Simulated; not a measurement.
**Geometry relaxation, with input and output: MoP (part 1 of 2)**

- system: MoP (slab, 6 atoms in the cell)
- method: DFT PBEsol, scalar-relativistic, plane waves, PAW, no spin polarisation

The structure derives from an entry of the Crystallography Open Database. The input holds or restrains some coordinates. It belongs to a series of runs on one base structure; here: clean slab, lower half held. Figures and captions count atoms from 1; the log counts them from 0 in places.

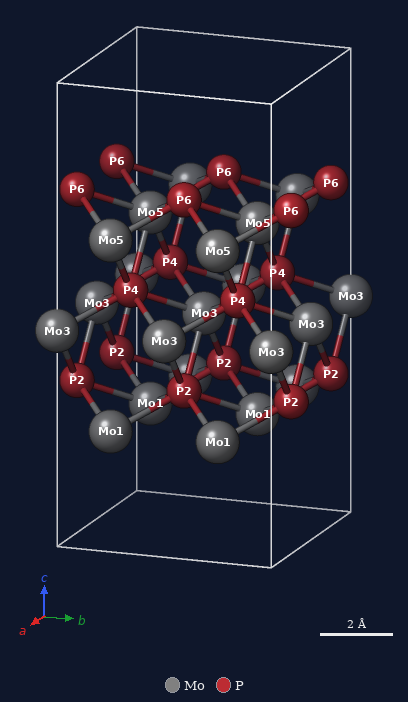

**Figure 1.** The structure as given in the input (ball-and-stick view of the 2 × 2 repeat of the cell, with the vacuum cut short, seen slightly off an axis; atoms are numbered from 1 in the order of the input). An atom can appear more than once, as a periodic image.

The input:
```yaml
crystal:
  lattice:
    - [3.1741350964, 0.0, 0.0]
    - [0.0, 3.2062346802, 0.0]
    - [0.0, 0.0, 23.4789215949]
  atoms:
    - { symbol: Mo, position: [0.0, 0.5, 0.3620268489] }
    - { symbol: P, position: [0.5, 0.0, 0.4014477492] }
    - { symbol: Mo, position: [0.0, 0.0, 0.4802895498] }
    - { symbol: P, position: [0.5, 0.5, 0.5197104502] }
    - { symbol: Mo, position: [0.0, 0.5, 0.5985522508] }
    - { symbol: P, position: [0.5, 0.0, 0.6379731511] }
basis:
  ecutwfc: 420
kpoints:
  mp_grid: { grid: [9, 9, 1] }
hamiltonian:
  xc: pbesol
scf:
  occupations: { method: gaussian, width: 0.1 }
output:
  forces: true
  eigenvalues: true
  write_density: true
  write_potential: true
  elf: true
  volumetric_format: npy
relax:
  adjacent_minimum: "off"
  f_tol: 0.03
  max_steps: 70
  constraints: [{ sites: [0, 1, 2] }]
efield:
  axis: 3
  dipole_correction: true
  ramp_width: 0.04
```

Hardware: 2 threads of AMD EPYC (Zen 3), 64 GiB of memory available, shared host.

Launched with:
```bash
dft run input.yaml --threads 2 --pin off --max-ram 5120MiB --backend cpu --events-out ev --progress --plain --runs-dir out
```

Output:
```
Engine: dft, x86_64-unknown-linux-gnu
Pseudopotentials: kind: paw
Pseudopotential: Mo, paw, valence charge 14, recommended cutoff 420 eV (normal), Mo.paw
Pseudopotential: P, paw, valence charge 5, recommended cutoff 420 eV (normal), P.paw
Functional definition: PBEsol
  exchange = pbesol_x
  correlation = pbesol_c
Crystal: 6 atoms, lattice volume = 238.946 Å³
Basis set: ecut = 420 eV, 4679 PW (Γ), exchange–correlation on 48×48×320 points (8 copies of the dense FFT grid, shifted against one another)
Bands: 35, of which v1, the nominal top of the filled ones, is band 29 counted from 1 (28 counted from 0)
Symmetry: 4 space group operations
Space group: Pmm2 (ITA 25), of the structure as read, at distance tolerance 6.2e-5 Å
k-points: 25 of 81
Non-local potential: Mo, projectors of the file, l = 0: 3, l = 1: 2, l = 2: 2, l = 3: 1
Non-local potential: P, projectors of the file, l = 0: 2, l = 1: 2, l = 2: 2
PAW form: soft (Blöchl's): semilocal exchange-correlation on the pseudo side does not see the compensation charge
PAW frozen core: Mo, regenerated for the run's functional, and the local potential with it (the file was generated under x = pbe(κ = 0.804, μ = 0.2195149727645171), c = pbe(β = 0.06672455060314922))
PAW frozen core: P, regenerated for the run's functional, and the local potential with it (the file was generated under x = pbe(κ = 0.804, μ = 0.2195149727645171), c = pbe(β = 0.06672455060314922))
PAW one-centre angular grid: Mo, 590 points (default); XC on 64 Gauss nodes
PAW one-centre angular grid: P, 110 points (default); XC on 64 Gauss nodes
Initial density: superposition of atomic densities (neutral atoms: chi_scale 0, normalization atom), corrected by the library's trained network
Initial wavefunctions: pseudopotential atomic-orbital guess
Functional: x = pbesol(κ = 0.804, μ = 0.12345679012345678), c = pbesol(β = 0.046)
SCF iter   1: F=—  HF=-16913.771419 eV  |F-HF|=—  |Δ(HF+E_count)|=         —  Δρ=9.56e-3  dr2=1.68e0  ethr=1.77e-3  p=-0.066 e·Å  D=-5.01e-2 V/Å  ΔV_dip=1.18 eV  dr2_dipole=3.09e-1  V_vac-E_F(+/−)=5.14/3.96 eV  ⟨swp⟩=8.5  Hψ=4867  notcnv=0
efield: sawtooth ramp at fractional position 0.9800 (placed from the atoms, in the widest stretch of the axis that holds none; the zero of the levels goes with the place), width 0.0400; the density the first Hamiltonian is built on has a dipole p = -0.066 e·Å; the dipole correction subtracts the counter field D = -5.01e-2 V/Å, which shifts the + side's vacuum level by +1.18 eV against the − side's; the planar-averaged density in the ramp window peaks in size at 1.8e-5 e/Å³
preconditioner: auto → LDOS  [metal: Δε(μ)=0.017 eV  Ē_g=6.193 eV  σ=0.100 eV  W_gap=0.09  n_scr=44 (ndim 8)  ℏωp=13.8 eV  f_vac=0.568  D(μ)=4.52/eV (n_scr^D=12)  β→1.0]
SCF iter   2: F=—  HF=-16913.706803 eV  |F-HF|=—  |Δ(HF+E_count)|=   6.46e-2  Δρ=4.14e-3  dr2=1.02e-1  ethr=1.77e-3  p=-0.056 e·Å  D=-4.28e-2 V/Å  ΔV_dip=1.00 eV  dr2_dipole=1.17e-2  V_vac-E_F(+/−)=5.24/4.23 eV  ⟨swp⟩=2.0  Hψ=1185  notcnv=0  defer=26
SCF iter   3: F=—  HF=-16913.701190 eV  |F-HF|=—  |Δ(HF+E_count)|=   5.61e-3  Δρ=7.40e-4  dr2=5.78e-3  ethr=1.79e-4  p=-0.054 e·Å  D=-4.10e-2 V/Å  ΔV_dip=0.96 eV  dr2_dipole=2.27e-3  V_vac-E_F(+/−)=5.27/4.31 eV  ⟨swp⟩=1.4  Hψ=905  notcnv=0  defer=26
SCF iter   4: F=—  HF=-16913.701382 eV  |F-HF|=—  |Δ(HF+E_count)|=   1.92e-4  Δρ=2.70e-4  dr2=4.87e-4  ethr=1.01e-5  p=-0.050 e·Å  D=-3.75e-2 V/Å  ΔV_dip=0.88 eV  dr2_dipole=9.14e-5  V_vac-E_F(+/−)=5.28/4.40 eV  ⟨swp⟩=2.1  Hψ=1182  notcnv=0  defer=26
SCF iter   5: F=—  HF=-16913.701406 eV  |F-HF|=—  |Δ(HF+E_count)|=   2.43e-5  Δρ=1.39e-4  dr2=2.03e-4  ethr=8.55e-7  p=-0.047 e·Å  D=-3.59e-2 V/Å  ΔV_dip=0.84 eV  dr2_dipole=2.56e-5  V_vac-E_F(+/−)=5.29/4.45 eV  ⟨swp⟩=2.4  Hψ=1364  notcnv=0  defer=26
SCF iter   6: F=-16913.701396 eV  HF=-16913.701405 eV  |F-HF|=9.40e-6  |Δ(HF+E_count)|=   1.20e-6  Δρ=4.53e-5  dr2=1.55e-5  ethr=3.95e-8  p=-0.047 e·Å  D=-3.54e-2 V/Å  ΔV_dip=0.83 eV  dr2_dipole=6.01e-8  V_vac-E_F(+/−)=5.29/4.46 eV  ⟨swp⟩=20.2  Hψ=10132  notcnv=0
SCF 1 converged in 6 iterations: F = -16913.701396 eV  dr2 = 1.55e-5
  greatest PAW one-centre occupation: 0.999 electrons in one spin orbital (limit 2), on the Mo atom at site 4 (counted from 0), in its partial waves of l = 0
relax step   1: F+E_penalty+E_count = -16913.70139567 eV  Δ(F+E_penalty+E_count) = +0.000e0 eV  max|allowed force component| = 1.105e0 eV/Å  Δτ_max = 0.0000 Å  (6 SCF iters, dr2 threshold 2.25e-5 eV, accepted)
Initial density: handed on by an earlier stage of this run
Initial wavefunctions: those handed on with the density
iter 1 solved again at ethr=5.47e-5 eV; its pass at ethr=3.10e-3 eV (dr2=3.12e-2 eV) is discarded
SCF iter   1: F=—  HF=-16913.757796 eV  |F-HF|=—  |Δ(HF+E_count)|=         —  Δρ=2.45e-3  dr2=2.57e-2  ethr=5.47e-5  p=-0.047 e·Å  D=-3.54e-2 V/Å  ΔV_dip=0.83 eV  dr2_dipole=4.61e-5  V_vac-E_F(+/−)=5.29/4.46 eV  ⟨swp⟩=2.0  Hψ=3236  notcnv=0  defer=27
efield: sawtooth ramp at fractional position 0.9800 (handed on by an earlier solve), width 0.0400; the density the first Hamiltonian is built on has a dipole p = -0.047 e·Å; the dipole correction subtracts the counter field D = -3.54e-2 V/Å, which shifts the + side's vacuum level by +0.83 eV against the − side's; the planar-averaged density in the ramp window peaks in size at 1.6e-6 e/Å³
preconditioner: auto → LDOS  [metal: Δε(μ)=0.038 eV  Ē_g=6.161 eV  σ=0.100 eV  W_gap=0.21  n_scr=44 (ndim 8)  ℏωp=13.8 eV  f_vac=0.562  D(μ)=4.66/eV (n_scr^D=14)  β→1.0]
SCF iter   2: F=—  HF=-16913.754967 eV  |F-HF|=—  |Δ(HF+E_count)|=   2.83e-3  Δρ=9.32e-4  dr2=5.56e-3  ethr=4.52e-5  p=-0.052 e·Å  D=-3.91e-2 V/Å  ΔV_dip=0.92 eV  dr2_dipole=1.30e-3  V_vac-E_F(+/−)=5.37/4.46 eV  ⟨swp⟩=2.0  Hψ=1259  notcnv=0  defer=27
SCF iter   3: F=—  HF=-16913.754228 eV  |F-HF|=—  |Δ(HF+E_count)|=   7.39e-4  Δρ=3.07e-4  dr2=5.38e-4  ethr=9.75e-6  p=-0.049 e·Å  D=-3.72e-2 V/Å  ΔV_dip=0.87 eV  dr2_dipole=4.42e-5  V_vac-E_F(+/−)=5.33/4.46 eV  ⟨swp⟩=2.1  Hψ=1298  notcnv=0  defer=27
SCF iter   4: F=-16913.754093 eV  HF=-16913.754147 eV  |F-HF|=5.44e-5  |Δ(HF+E_count)|=   8.04e-5  Δρ=8.77e-5  dr2=6.37e-5  ethr=1.34e-7  p=-0.049 e·Å  D=-3.71e-2 V/Å  ΔV_dip=0.87 eV  dr2_dipole=5.89e-7  V_vac-E_F(+/−)=5.33/4.46 eV  ⟨swp⟩=21.5  Hψ=10972  notcnv=0
SCF 2 converged in 4 iterations: F = -16913.754093 eV  dr2 = 6.37e-5
  greatest PAW one-centre occupation: 0.999 electrons in one spin orbital (limit 2), on the Mo atom at site 2 (counted from 0), in its partial waves of l = 0
relax step   2: F+E_penalty+E_count = -16913.75409302 eV  Δ(F+E_penalty+E_count) = -5.270e-2 eV  max|allowed force component| = 1.475e-1 eV/Å  Δτ_max = 0.0904 Å  (4 SCF iters, dr2 threshold 7.63e-5 eV, accepted)
SCF iter   1: F=—  HF=-16913.755410 eV  |F-HF|=—  |Δ(HF+E_count)|=         —  Δρ=7.19e-4  dr2=2.66e-3  ethr=2.65e-5  p=-0.049 e·Å  D=-3.71e-2 V/Å  ΔV_dip=0.87 eV  dr2_dipole=1.00e-4  V_vac-E_F(+/−)=5.33/4.46 eV  ⟨swp⟩=2.6  Hψ=1845  notcnv=0  defer=23
efield: sawtooth ramp at fractional position 0.9800 (handed on by an earlier solve), width 0.0400; the density the first Hamiltonian is built on has a dipole p = -0.049 e·Å; the dipole correction subtracts the counter field D = -3.71e-2 V/Å, which shifts the + side's vacuum level by +0.87 eV against the − side's; the planar-averaged density in the ramp window peaks in size at 2.2e-6 e/Å³
preconditioner: auto → LDOS  [metal: Δε(μ)=0.026 eV  Ē_g=6.165 eV  σ=0.100 eV  W_gap=0.14  n_scr=44 (ndim 8)  ℏωp=13.8 eV  f_vac=0.563  D(μ)=4.53/eV (n_scr^D=12)  β→1.0]
SCF iter   2: F=—  HF=-16913.755104 eV  |F-HF|=—  |Δ(HF+E_count)|=   3.06e-4  Δρ=2.44e-4  dr2=2.51e-4  ethr=4.66e-6  p=-0.048 e·Å  D=-3.66e-2 V/Å  ΔV_dip=0.86 eV  dr2_dipole=3.16e-5  V_vac-E_F(+/−)=5.32/4.46 eV  ⟨swp⟩=2.0  Hψ=1437  notcnv=0  defer=23
SCF iter   3: F=—  HF=-16913.755132 eV  |F-HF|=—  |Δ(HF+E_count)|=   2.84e-5  Δρ=5.50e-5  dr2=1.80e-5  ethr=4.41e-7  p=-0.049 e·Å  D=-3.70e-2 V/Å  ΔV_dip=0.87 eV  dr2_dipole=3.57e-7  V_vac-E_F(+/−)=5.33/4.46 eV  ⟨swp⟩=2.3  Hψ=1335  notcnv=0  defer=23
SCF iter   4: F=-16913.755130 eV  HF=-16913.755131 eV  |F-HF|=5.99e-7  |Δ(HF+E_count)|=   1.23e-6  Δρ=9.75e-6  dr2=6.27e-7  ethr=2.39e-9  p=-0.049 e·Å  D=-3.70e-2 V/Å  ΔV_dip=0.87 eV  dr2_dipole=1.76e-7  V_vac-E_F(+/−)=5.33/4.46 eV  ⟨swp⟩=18.3  Hψ=9523  notcnv=0
SCF 3 converged in 4 iterations: F = -16913.755130 eV  dr2 = 6.27e-7
relax step   3: F+E_penalty+E_count = -16913.75513033 eV  Δ(F+E_penalty+E_count) = -1.037e-3 eV  max|allowed force component| = 2.334e-2 eV/Å  Δτ_max = 0.0181 Å  (4 SCF iters, dr2 threshold 1.36e-6 eV, accepted)
iter 1 solved again at ethr=1.10e-9 eV; its pass at ethr=3.10e-3 eV (dr2=6.24e-7 eV) is discarded
SCF iter   1: F=—  HF=-16913.755131 eV  |F-HF|=—  |Δ(HF+E_count)|=         —  Δρ=9.75e-6  dr2=6.24e-7  ethr=1.10e-9  p=-0.049 e·Å  D=-3.70e-2 V/Å  ΔV_dip=0.87 eV  dr2_dipole=1.76e-7  V_vac-E_F(+/−)=5.33/4.46 eV  ⟨swp⟩=1.0  Hψ=2350  notcnv=0
efield: sawtooth ramp at fractional position 0.9800 (handed on by an earlier solve), width 0.0400; the density the first Hamiltonian is built on has a dipole p = -0.049 e·Å; the dipole correction subtracts the counter field D = -3.70e-2 V/Å, which shifts the + side's vacuum level by +0.87 eV against the − side's; the planar-averaged density in the ramp window peaks in size at 1.8e-6 e/Å³
preconditioner: auto → LDOS  [metal: Δε(μ)=0.024 eV  Ē_g=6.165 eV  σ=0.100 eV  W_gap=0.13  n_scr=44 (ndim 8)  ℏωp=13.8 eV  f_vac=0.563  D(μ)=4.50/eV (n_scr^D=12)  β→1.0]
SCF iter   2: F=—  HF=-16913.755131 eV  |F-HF|=—  |Δ(HF+E_count)|=   4.10e-7  Δρ=7.04e-6  dr2=1.72e-7  ethr=1.09e-9  p=-0.049 e·Å  D=-3.70e-2 V/Å  ΔV_dip=0.87 eV  dr2_dipole=6.37e-9  V_vac-E_F(+/−)=5.33/4.46 eV  ⟨swp⟩=2.0  Hψ=1443  notcnv=0
SCF iter   3: F=-16913.755131 eV  HF=-16913.755131 eV  |F-HF|=2.61e-9  |Δ(HF+E_count)|=   3.13e-8  Δρ=1.25e-6  dr2=1.34e-8  ethr=1.75e-10  p=-0.049 e·Å  D=-3.70e-2 V/Å  ΔV_dip=0.87 eV  dr2_dipole=3.93e-9  V_vac-E_F(+/−)=5.33/4.46 eV  ⟨swp⟩=11.6  Hψ=7218  notcnv=0
SCF 4 converged in 3 iterations: F = -16913.755131 eV  dr2 = 1.34e-8
relax step   4: F+E_penalty+E_count = -16913.75513099 eV  Δ(F+E_penalty+E_count) = -6.686e-7 eV  max|allowed force component| = 2.360e-2 eV/Å  Δτ_max = 0.0000 Å  (3 SCF iters, accepted)
```

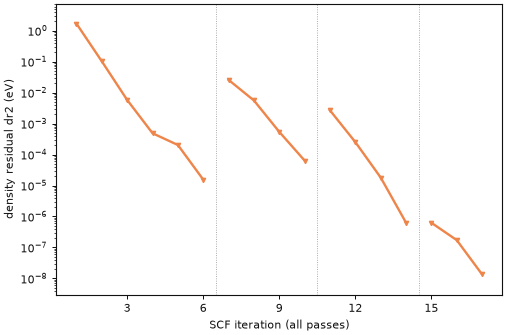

**Figure 2.** Convergence of the self-consistent field: density residual dr2 against the SCF iteration. The dotted lines part the SCF passes of the relaxation: geometry steps, rejected trials and re-solves on a re-selected basis. The passes take 6, 4, 4 and 3 iterations.

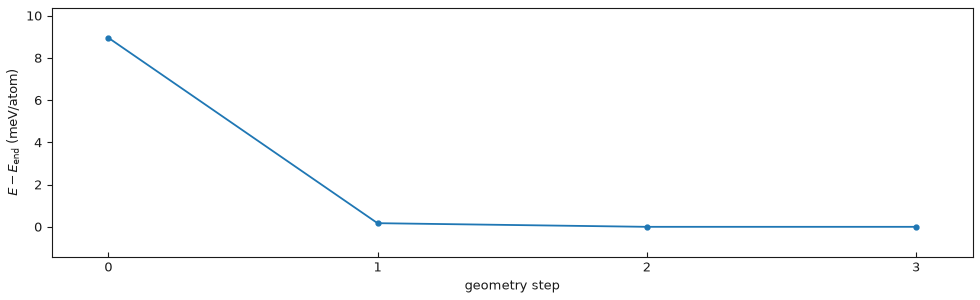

**Figure 3.** Progress of the restrained relaxation, step by step (the first geometry is step 0 here and step 1 in the log).

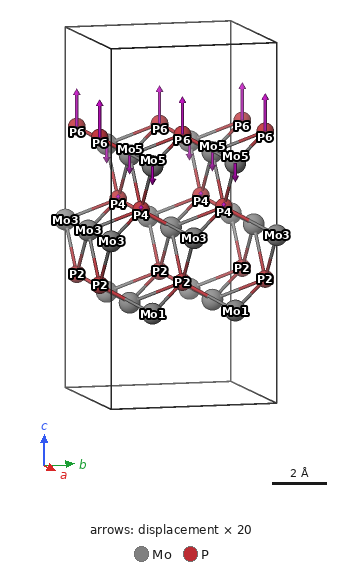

**Figure 4.** The starting structure with the displacements as pink arrows, magnified 20 times (ball-and-stick view of the 2 × 2 repeat of the cell, with the vacuum cut short, seen slightly off an axis). P6 moves most: 0.072 Å. Largest moves by element: P 0.072 Å, Mo 0.037 Å. The lattice vectors keep their values. Among the contacts that change: Mo5–P6 2.438 → 2.482 Å, P4–Mo5 2.438 → 2.403 Å. Among the angles that change: P6–Mo5–P6 135.4° → 130.7°, Mo5–P6–Mo5 135.4° → 130.7°. Over 3 geometry steps the energy falls by 9.0 meV per atom. The largest force component left free by the constraints goes from 1.1 to 0.024 eV/Å. (Atoms are counted from 1 in the order of the input.)
